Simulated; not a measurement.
Single-point calculation, with input and output: PtTe₂ (part 2 of 2)

PtTe₂ (P-3m1, 6 atoms in the cell); DFT PBEsol+U+J, scalar-relativistic, plane waves, PAW, U = 4 eV, J = 0.5 eV on Pt atom 3 d; U = 4 eV, J = 0.5 eV on Pt atom 6 d, spin-polarised; cutoff 420 eV, 6×6×4 k-mesh, Gaussian smearing of 0.05 eV, collinear spins. The structure derives from an entry of the Crystallography Open Database. It belongs to a series of runs on one base structure; here: random orbitals: random, high filling.

Geometry of the input (Å; fractional positions):
```
4.0180  0.0000  0.0000
-4.0180  6.9594  0.0000
0.0000  0.0000  5.2120
Te 0.3333  0.3333  0.2500
Te 0.6667  0.1667  0.7500
Pt 0.0000  0.0000  0.0000
Te 0.3333  0.8333  0.2500
Te 0.6667  0.6667  0.7500
Pt -0.0000  0.5000  0.0000
```

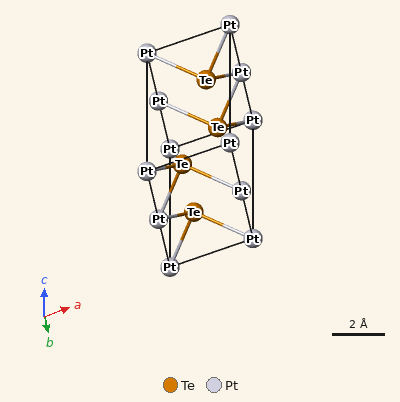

Fig. 1: The input geometry (ball-and-stick view of the cell of the calculation, seen at an oblique angle).

Output, continued
```
SCF iter   1: F=—  HF=-52360.915183 eV  |F-HF|=—  |Δ(HF+E_count)|=         —  Δρ=8.90e-2 (↑8.90e-2 ↓8.90e-2)  dr2=7.53e0  dr2_m=9.22e0  M=-0.000 μB ∫|m|=3.017 μB  β_m=0.30  ethr=3.10e-3  ⟨swp⟩=6.5  Hψ=39269  notcnv=0  defer=415
preconditioner: auto → Kerker (q_TF=auto, 2.562 Å⁻¹)  [metal: Δε(μ)=0.005 eV  Ē_g=10.647 eV  σ=0.050 eV  W_gap=0.06  n_scr=38 (ndim 8)  ℏωp=20.4 eV  f_vac=0.006  D(μ)=4.14/eV (n_scr^D=32)]
spin=Collinear: Kerker preconditioning applied to the charge; magnetization (m = ρ↑ − ρ↓) channel mixes plain (no charge-response kernel on spin).
SCF iter   2: F=—  HF=-52360.934897 eV  |F-HF|=—  |Δ(HF+E_count)|=   1.97e-2  Δρ=6.80e-2 (↑6.80e-2 ↓6.80e-2)  dr2=1.08e0  dr2_m=5.85e0  M=-0.000 μB ∫|m|=2.287 μB  β_m=0.30  ethr=3.10e-3  ⟨swp⟩=2.1  Hψ=12901  notcnv=0  defer=1322
SCF iter   3: F=—  HF=-52361.490386 eV  |F-HF|=—  |Δ(HF+E_count)|=   5.55e-1  Δρ=5.13e-2 (↑5.13e-2 ↓5.13e-2)  dr2=2.20e-1  dr2_m=3.44e0  M=-0.000 μB ∫|m|=1.887 μB  β_m=0.30  ethr=1.08e-3  ⟨swp⟩=2.0  Hψ=11945  notcnv=0  defer=1344
SCF iter   4: F=—  HF=-52361.892623 eV  |F-HF|=—  |Δ(HF+E_count)|=   4.02e-1  Δρ=3.70e-2 (↑3.70e-2 ↓3.70e-2)  dr2=3.29e-2  dr2_m=1.83e0  M=-0.000 μB ∫|m|=1.762 μB  β_m=0.30  ethr=2.20e-4  ⟨swp⟩=2.5  Hψ=13460  notcnv=0  defer=1404
SCF iter   5: F=—  HF=-52362.116984 eV  |F-HF|=—  |Δ(HF+E_count)|=   2.24e-1  Δρ=2.72e-2 (↑2.72e-2 ↓2.72e-2)  dr2=1.28e-2  dr2_m=9.84e-1  M=-0.000 μB ∫|m|=1.661 μB  β_m=0.30  ethr=3.29e-5  ⟨swp⟩=2.0  Hψ=12066  notcnv=0  defer=1404
SCF iter   6: F=—  HF=-52362.243784 eV  |F-HF|=—  |Δ(HF+E_count)|=   1.27e-1  Δρ=1.96e-2 (↑1.96e-2 ↓1.96e-2)  dr2=1.77e-2  dr2_m=5.12e-1  M=0.000 μB ∫|m|=1.622 μB  β_m=0.30  ethr=1.28e-5  ⟨swp⟩=2.1  Hψ=16776  notcnv=0  defer=1404
Mixer restart at iter 6: flushing history
SCF iter   7: F=—  HF=-52367.253025 eV  |F-HF|=—  |Δ(HF+E_count)|=         —  Δρ=1.93e-2 (↑1.93e-2 ↓1.93e-2)  dr2=1.92e-1  dr2_m=4.73e-1  M=-0.000 μB ∫|m|=1.158 μB  β_m=0.30  ethr=1.28e-5  ⟨swp⟩=2.1  Hψ=14271  notcnv=0  defer=1404
Mixer restart at iter 7: flushing history
spin-set hold released at iteration 7 (site moments contracting): the magnetisation degrees of freedom join the quasi-Newton model from the next iteration; the mixer history was flushed
SCF iter   8: F=—  HF=-52370.045300 eV  |F-HF|=—  |Δ(HF+E_count)|=    2.79e0  Δρ=1.67e-2 (↑1.67e-2 ↓1.67e-2)  dr2=2.22e-1  dr2_m=3.47e-1  M=-0.000 μB ∫|m|=0.894 μB  β_m=0.65  ethr=1.28e-5  ⟨swp⟩=2.3  Hψ=17778  notcnv=0  defer=1406
SCF iter   9: F=—  HF=-52373.191051 eV  |F-HF|=—  |Δ(HF+E_count)|=    3.15e0  Δρ=4.75e-3 (↑4.75e-3 ↓4.75e-3)  dr2=6.49e-2  dr2_m=1.45e-2  M=-0.000 μB ∫|m|=0.148 μB  β_m=0.70  ethr=1.28e-5  ⟨swp⟩=3.2  Hψ=22285  notcnv=0  defer=1420
SCF iter  10: F=—  HF=-52373.205610 eV  |F-HF|=—  |Δ(HF+E_count)|=   1.46e-2  Δρ=2.14e-3 (↑2.14e-3 ↓2.14e-3)  dr2=2.49e-3  dr2_m=5.60e-3  M=-0.000 μB ∫|m|=0.103 μB  β_m=0.85  ethr=1.28e-5  ⟨swp⟩=2.0  Hψ=19104  notcnv=0  defer=1448
SCF iter  11: F=—  HF=-52373.212347 eV  |F-HF|=—  |Δ(HF+E_count)|=   6.74e-3  Δρ=7.89e-4 (↑7.89e-4 ↓7.89e-4)  dr2=1.36e-3  dr2_m=7.19e-4  M=-0.000 μB ∫|m|=0.037 μB  β_m=0.92  ethr=2.49e-6  ⟨swp⟩=2.0  Hψ=16020  notcnv=0  defer=1448
SCF iter  12: F=—  HF=-52373.213027 eV  |F-HF|=—  |Δ(HF+E_count)|=   6.80e-4  Δρ=1.56e-4 (↑1.56e-4 ↓1.56e-4)  dr2=1.46e-4  dr2_m=2.17e-5  M=-0.000 μB ∫|m|=0.006 μB  β_m=0.96  ethr=1.36e-6  ⟨swp⟩=2.0  Hψ=11074  notcnv=0  defer=1448
SCF iter  13: F=—  HF=-52373.213036 eV  |F-HF|=—  |Δ(HF+E_count)|=   9.11e-6  Δρ=3.04e-5 (↑3.04e-5 ↓3.04e-5)  dr2=1.21e-5  dr2_m=2.11e-7  M=-0.000 μB ∫|m|=0.000 μB  β_m=0.97  ethr=1.46e-7  ⟨swp⟩=2.1  Hψ=11352  notcnv=0  defer=1448
SCF iter  14: F=—  HF=-52373.213035 eV  |F-HF|=—  |Δ(HF+E_count)|=   6.90e-7  Δρ=1.13e-5 (↑1.13e-5 ↓1.13e-5)  dr2=1.99e-6  dr2_m=3.20e-8  M=-0.000 μB ∫|m|=0.000 μB  β_m=0.98  ethr=1.21e-8  ⟨swp⟩=2.1  Hψ=14790  notcnv=0  defer=1448
SCF iter  15: F=—  HF=-52373.213035 eV  |F-HF|=—  |Δ(HF+E_count)|=   8.51e-8  Δρ=3.16e-6 (↑3.16e-6 ↓3.16e-6)  dr2=1.02e-7  dr2_m=4.73e-9  M=0.000 μB ∫|m|=0.000 μB  β_m=0.99  ethr=1.99e-9  ⟨swp⟩=2.0  Hψ=11094  notcnv=0  defer=1448
iter 16 did not close the SCF: its close was put off for a magnetic moment that had not settled (scf_convergence_deferred on its scf_iter line)
SCF iter  16: F=-52373.213035 eV  HF=-52373.213035 eV  |F-HF|=2.68e-9  |Δ(HF+E_count)|=   6.18e-9  Δρ=1.15e-6 (↑1.15e-6 ↓1.15e-6)  dr2=1.25e-8  dr2_m=3.01e-10  M=0.000 μB ∫|m|=0.000 μB  β_m=1.00  ethr=1.00e-10  ⟨swp⟩=16.2  Hψ=70758  notcnv=0
SCF iter  17: F=-52373.213035 eV  HF=-52373.213035 eV  |F-HF|=6.98e-10  |Δ(HF+E_count)|=  9.02e-10  Δρ=4.70e-7 (↑4.68e-7 ↓4.70e-7)  dr2=1.96e-9  dr2_m=1.35e-11  M=-0.000 μB ∫|m|=0.000 μB  ethr=1.25e-11  ⟨swp⟩=5.0  Hψ=47815  notcnv=0
WARN: the starting moments were not kept: the SCF closed with an absolute magnetisation of 5.7e-6 μB, where they sum to 8 μB in size (2 sites). That is at most 0.1 of that sum. Measured as dr2_m measures the in/out step, that magnetisation stands 4.0e-12 eV from none, at or under the dr2_threshold of 1.0e-7 eV: it is no larger than a step whose dr2_m would equal this threshold. The system may hold no moment; this SCF shows only that its start led to no more than that. To try another start: raise the starting moments (crystal.atoms[].spin, magnetization.per_species, magnetization.initial_magnetization, or on a non-collinear deck that types none of these the spinor_matrix: blocks that start its atoms; where the total moment is fixed, keep their sum and leave initial_magnetization as it is; typed ones take the place of any that the run laid by itself, positive ones on a crystal's lanthanoids without a Hubbard term where scf.initial_density.shell_occupations: [] is typed) or, if the notice of its spin-set hold's release reads "site moments contracting" or "site moments show no strong build", lengthen the hold (scf.mixing.spin_hold: { on: { confirm: 4 } }). Each may lead to a state that holds a moment. A second SCF, from the converged charge density, with the starting moments and any scf.initial_density.shell_occupations laid on it anew, would have followed, and was not run: the deck does not ask for one (magnetization.retry_lost_moments is false, the default). To let it run, set magnetization.retry_lost_moments: true and run the deck again, where that key's refused combinations let it; where memory then withholds it, that run's warning says so.
WARN: hamiltonian.hubbard: on 2 of 4 specified blocks the occupation matrix of this SCF's result fails the test of the specified filling. At site 2 ↓ (sites count from 0 in the list of atoms of the cell that this SCF solves) the least filled combination of the orbitals specified full has occupation 0.839, and the fullest combination of the orbitals specified empty has occupation 0.977; the filling counts as kept where the first is at least 0.75 and exceeds the second by more than 0.25. The same holds at site 5 ↑. The state of this SCF's result may not hold the specified filling, though these bounds can also misjudge a state that does. This warning does not say which state is lower in energy, or whether the specified filling is a self-consistent state at all; see hamiltonian.hubbard.sites[].starting_ns, Limitations, and scf.initial_density.shell_occupations in the input reference
SCF 1 converged in 17 iterations: F = -52373.213035 eV  dr2 = 1.96e-9
  greatest PAW one-centre occupation: 1.000 electrons in one spin orbital (limit 2), on the Pt atom at site 5 (counted from 0), in its partial waves of l = 0
SCF converged after 17 iterations
Magnetization: -0.0000 μB (50.0000 up, 50.0000 down)
Absolute magnetization: 0.0000 μB (∫|ρ↑−ρ↓|, with the PAW one-centre terms)
Spin contamination: 0.0000 ħ² per cell (⟨S²⟩ above its minimum at these occupations)
Per-site moments (μB) at R_I (Å): [(4.229225108553947e-8, 1.0975328536780848), (-4.1966751991769316e-8, 1.0975328537406583), (1.5646532257206216e-6, 1.0975328537406583), (-4.196675197527202e-8, 1.0975328537406583), (4.229225102751595e-8, 1.0975328536780848), (-1.5662043303828046e-6, 1.0975328536780848)]
Free energy (F): -52373.213035 eV
Harris-Foulkes:  -52373.213035 eV  (|F-HF|=6.98e-10)
Internal energy: -52373.210207 eV  (E = F + TS)
E sigma→0 (E₀):  -52373.211621 eV
Entropy (-TS):   -0.002828 eV (-0.471 meV/atom)
Fermi energy:    13.692509 eV
--- Per-component energies (eV) ---
  E_band       = -1415.079079
  E_kinetic    = 2012.346370
  E_local      = -9145.475230  (includes V_loc(G=0)·N_el)
  E_nonlocal   = -824.793165
  E_hartree    = 4852.366901
  E_xc         = -1019.296102
  E_vxc        = -1028.354903  (∫ρ·V_xc dr)
  E_hubbard    = 2.704465  (on-site DFT+U / exact-exchange correction)
  E_vhub       = -26.321851  (the Hubbard potential's part of the band-sum identity)
  E_paw        = -36974.299032  (= ΣΔE_a)
  E_vpaw       = -2107.211533  (= ΣTr[D̂ρ^β])
  E_aug_tail   = -0.000287  (compensation charges beyond the density's cutoff)
  E_ewald      = -11278.837349
  E_core_change = 2.073223  (= ΣΔE_core)
  E_smearing   = -0.002828  (= −TS)
  E_closure    = 0.000000  (closes the sum)
  Σ components = -52373.213035   (vs F -52373.213035, Δ=0.00e0)
--- DFT+U+J on-site energies (Liechtenstein; fll double counting; per corrected site; eV) ---
  site 2 (l=d): U=4.0000  J=0.5000  Tr N=9.0659  E_int=139.595785  E_dc=138.243553  E_U=1.352233
  site 5 (l=d): U=4.0000  J=0.5000  Tr N=9.0659  E_int=139.595781  E_dc=138.243548  E_U=1.352233
--- Specified on-site occupations, and those of the state reported ---
  electrons in the specified blocks: 11.8000 specified, 18.1319 found
  site 2 (l=d) ↓: largest change of an orbital's occupation 0.9574; electrons 1.0500 specified, 4.5330 found; spectral distance 1.7467
  site 5 (l=d) ↑: largest change of an orbital's occupation 0.9574; electrons 1.0500 specified, 4.5330 found; spectral distance 1.7467
  site 5 (l=d) ↓: largest change of an orbital's occupation 0.1710; electrons 4.8500 specified, 4.5330 found; spectral distance 0.2393
  site 2 (l=d) ↑: largest change of an orbital's occupation 0.1710; electrons 4.8500 specified, 4.5330 found; spectral distance 0.2393
--- Forces (eV/Å), atoms counted from 1 ---
  atom   1  Te     0.00000010     0.03479891     0.75643163
  atom   2  Te    -0.00000010    -0.03479865    -0.75643163
  atom   3  Pt     0.00000000     0.00000000     0.00000000
  atom   4  Te     0.00000010     0.03479865     0.75643163
  atom   5  Te    -0.00000010    -0.03479891    -0.75643163
  atom   6  Pt     0.00000000     0.00000000     0.00000000
  max |Σ_I F_I| component: 0.00e0 eV/Å
--- Stress (GPa, compression-positive) ---
        3.992028      -0.000001       0.000001
       -0.000001       3.626823      -0.091525
        0.000001      -0.091525       2.269413
  P = ⅓ Tr σ = 3.2961 GPa (32.961 kbar)
--- Band table (eV; the first three rows and the last of 152) ---
  k-point 0 ↑: bands = ["-84.8567", "-84.8567", "-39.1525", "-39.1489", "-39.1386", "-39.1376", "-39.0190", "-39.0187", "-23.8303", "-23.8287", "-23.8269", "-23.8260", "-23.8189", "-23.8166", "-23.8144", "-23.8134", "-23.8107", "-23.8091", "-23.8086", "-23.8083", "-23.8080", "-23.8066", "-23.8047", "-23.8047", "-23.8014", "-23.8009", "-23.8001", "-23.7977", "-0.4847", "1.5058", "1.6718", "3.0158", "6.4840", "6.5879", "7.1628", "7.1640", "7.9381", "7.9405", "8.7322", "8.7332", "8.9173", "9.0790", "9.9019", "10.2606", "10.3250", "10.3746", "10.5205", "13.2364", "13.2407", "13.8678", "14.8016", "14.8018", "15.1173", "16.2997", "16.4684", "17.5043", "18.1521", "19.1141", "19.5459", "19.6774", "19.7018", "19.7026", "23.0150", "23.4137", "23.4177"]
  k-point 1 ↑: bands = ["-84.8567", "-84.8567", "-39.1524", "-39.1489", "-39.1386", "-39.1376", "-39.0190", "-39.0187", "-23.8274", "-23.8264", "-23.8258", "-23.8241", "-23.8197", "-23.8162", "-23.8139", "-23.8129", "-23.8121", "-23.8121", "-23.8112", "-23.8111", "-23.8088", "-23.8077", "-23.8041", "-23.8032", "-23.8015", "-23.8002", "-23.7993", "-23.7986", "-0.2244", "1.4512", "1.8391", "2.2133", "6.3290", "7.1970", "7.1981", "7.3575", "7.8219", "7.8987", "8.7088", "8.7099", "8.9145", "9.0739", "9.2024", "9.8163", "10.6360", "10.6661", "11.9040", "12.8951", "12.8986", "13.8377", "14.9973", "15.1834", "15.3674", "15.3683", "16.9361", "17.0263", "17.9663", "19.0017", "19.3470", "19.3478", "21.2628", "21.9566", "22.0332", "22.2310", "22.2324"]
  k-point 2 ↑: bands = ["-84.8567", "-84.8567", "-39.1524", "-39.1489", "-39.1386", "-39.1376", "-39.0190", "-39.0188", "-23.8248", "-23.8220", "-23.8214", "-23.8205", "-23.8196", "-23.8192", "-23.8185", "-23.8155", "-23.8143", "-23.8141", "-23.8128", "-23.8095", "-23.8090", "-23.8079", "-23.8041", "-23.8038", "-23.8022", "-23.7995", "-23.7992", "-23.7982", "0.2203", "1.3794", "1.4346", "1.9771", "6.0589", "7.2321", "7.2333", "7.7235", "7.9607", "8.1021", "8.6032", "8.6861", "8.6873", "8.9133", "9.0919", "9.7645", "11.1562", "11.4526", "12.2200", "12.6414", "12.6445", "12.9906", "14.2638", "15.0625", "15.9470", "15.9480", "17.8539", "18.0155", "18.0835", "18.8680", "18.8707", "19.6594", "20.1227", "20.6668", "20.9047", "21.6434", "21.6439"]
  k-point 75 ↓: bands = ["-84.8567", "-84.8567", "-39.1505", "-39.1505", "-39.1405", "-39.1405", "-39.0188", "-39.0187", "-23.8242", "-23.8242", "-23.8217", "-23.8217", "-23.8189", "-23.8189", "-23.8177", "-23.8177", "-23.8108", "-23.8108", "-23.8073", "-23.8073", "-23.8053", "-23.8053", "-23.8048", "-23.8048", "-23.8026", "-23.8026", "-23.7991", "-23.7991", "1.6619", "1.6619", "1.6671", "1.6671", "6.8653", "6.8653", "6.9404", "6.9404", "8.3822", "8.3822", "8.6796", "8.6796", "8.6861", "8.6861", "9.0253", "9.0253", "10.4145", "10.4145", "10.5077", "10.5077", "11.1764", "11.1764", "15.5887", "15.5887", "15.7594", "15.7594", "18.9243", "18.9243", "19.5272", "19.5272", "21.0454", "21.0454", "21.0835", "21.0835", "21.6459", "21.6459", "22.1090"]
Occupation matrices written to [file]
--- Löwdin populations: 6 sites ---
  site symbol       q [e]    m [muB]
     0     Te     15.9309     0.0000
     1     Te     15.9309    -0.0000
     2     Pt     17.8805     0.0000
     3     Te     15.9309    -0.0000
     4     Te     15.9309     0.0000
     5     Pt     17.8805    -0.0000
  spilling = 0.005154 (of n_electrons = 100.000000)
--- Occupation matrices: 2 shells (run DFT+U table (all-electron-ortho-atomic); ε = 6.40e-4) ---
  Pt2 d_5D: site group D3d (-3m); on the run's cell C2h (2/m)
  Pt2 d_5D up     Tr n = 4.5330  λ = 0.799 0.803 0.976 0.977 0.977  [yz 0.61 Eg(1.00)/Ag(1.00) | xz 0.60 Eg(1.00)/Bg(1.00) | z2 0.98 A1g(0.98)/Ag(1.00) | 2× xy 0.30 Eg(0.99)/Ag(0.50)]
  Pt2 d_5D dn     Tr n = 4.5330  λ = 0.799 0.803 0.976 0.977 0.977  [yz 0.61 Eg(1.00)/Ag(1.00) | xz 0.60 Eg(1.00)/Bg(1.00) | z2 0.98 A1g(0.98)/Ag(1.00) | 2× xy 0.30 Eg(0.99)/Ag(0.50)]
  specified occupation → Pt2 d_5D up: matrix, ‖Δ‖_F = 0.2393, Tr Δ = +0.3170, displaced = 0.1795, d_λ = 0.2393; orbital distance = 0.0000
  specified occupation → Pt2 d_5D dn: matrix, ‖Δ‖_F = 1.8204, Tr Δ = -3.4830, displaced = 1.8777, d_λ = 1.7467; orbital distance = 1.1312
  Pt5 d_5D: site group D3d (-3m); on the run's cell C2h (2/m)
  Pt5 d_5D up     Tr n = 4.5330  λ = 0.799 0.803 0.976 0.977 0.977  [yz 0.61 Eg(1.00)/Ag(1.00) | xz 0.60 Eg(1.00)/Bg(1.00) | z2 0.98 A1g(0.98)/Ag(1.00) | 2× xy 0.30 Eg(0.99)/Ag(0.50)]
  Pt5 d_5D dn     Tr n = 4.5330  λ = 0.799 0.803 0.976 0.977 0.977  [yz 0.61 Eg(1.00)/Ag(1.00) | xz 0.60 Eg(1.00)/Bg(1.00) | z2 0.98 A1g(0.98)/Ag(1.00) | 2× xy 0.30 Eg(0.99)/Ag(0.50)]
  specified occupation → Pt5 d_5D up: matrix, ‖Δ‖_F = 1.8204, Tr Δ = -3.4830, displaced = 1.8777, d_λ = 1.7467; orbital distance = 1.1312
  specified occupation → Pt5 d_5D dn: matrix, ‖Δ‖_F = 0.2393, Tr Δ = +0.3170, displaced = 0.1795, d_λ = 0.2393; orbital distance = 0.0000
  Tr n, λ and their labels are of the run-group-symmetrised matrices; stabiliser: 16 of 16 elements of G0×{1,Θ} (closed), max defect 1.4e-6 at τ = 1.4e-4
```

Summary

| quantity | value |
| --- | --- |
| outcome | converged |
| space group (tolerance 0.01 Å) | P-3m1 (164) |
| electrons treated | 100 |
| free energy | −52373.2130 eV |
| Fermi energy | 13.693 eV |
| gap on the k-point mesh | none (metallic) |
| net moment of the cell | 0.00 μB |
| integrated absolute moment | 0.00 μB |
| pressure | 3.30 GPa |
| largest force (length of the vector) | 0.757 eV/Å |
| hardware | 4 threads of Arm Neoverse V1, 24 GiB of memory available, shared host |
| wall time | 60 s (CPU time 3.9 min) |
| peak memory | 1.5 GiB |

Remarks

Notes on the run: starting moments were lost or changed; the typed occupations were not kept; the occupation matrices lower the symmetry. Spin–orbit coupling is left out, which matters for Pt.
